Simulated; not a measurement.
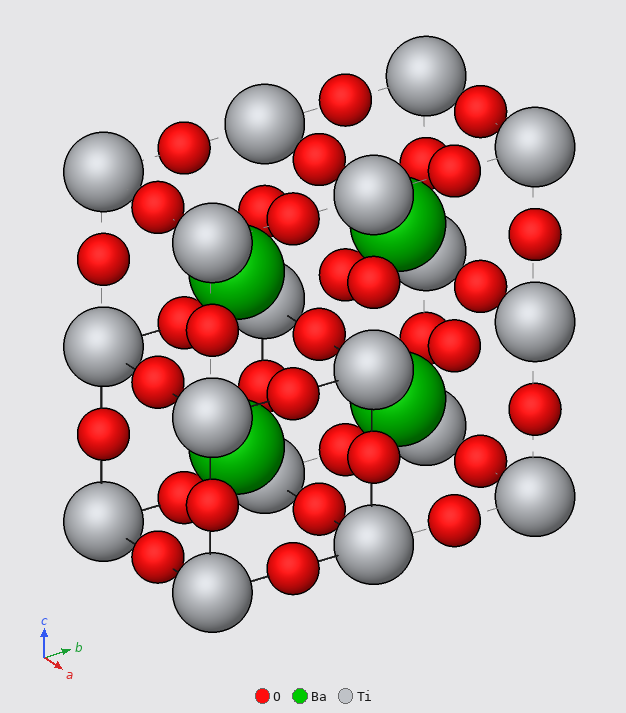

Spheres-only model, viewed from a general direction. Solid lines give the unit cell, repeated here 1×2×2 times. Cell: a = 3.994 Å, b = 3.994 Å, c = 3.994 Å, α = 90.00°, β = 90.00°, γ = 90.00°.

Explain the picture.

The stoichiometry is BaTiO3. All rotations and mirrors are lost; the group is P1. It is a distorted form of a primitive cubic structure, space group Pm-3m (No. 221) within 0.25 Å: cubic perovskite. Cell content 1 Ba, 1 Ti, 3 O; Z = 1. Each O has four Ba and two Ti in a distorted octahedral arrangement (about 2.7 to 2.9 Å to Ba, 2.0 Å to Ti). About every Ba there are twelve O in a distorted cuboctahedral arrangement at about 2.7 to 2.9 Å. The neighbours of Ti are six O in an octahedral arrangement at about 2.0 Å.

Its origin is a structure as deposited in the Crystallography Open Database. The cell was then strained or its atoms displaced on purpose. A calculation with the program used it as input.

Time and hardware: the r2SCAN single point behind this (5 atoms in its input) took 76 s (wall time) on 2 threads of AMD EPYC (Zen 3), with a peak memory of 0.56 GiB. The host was shared with other jobs. The program was a development build.
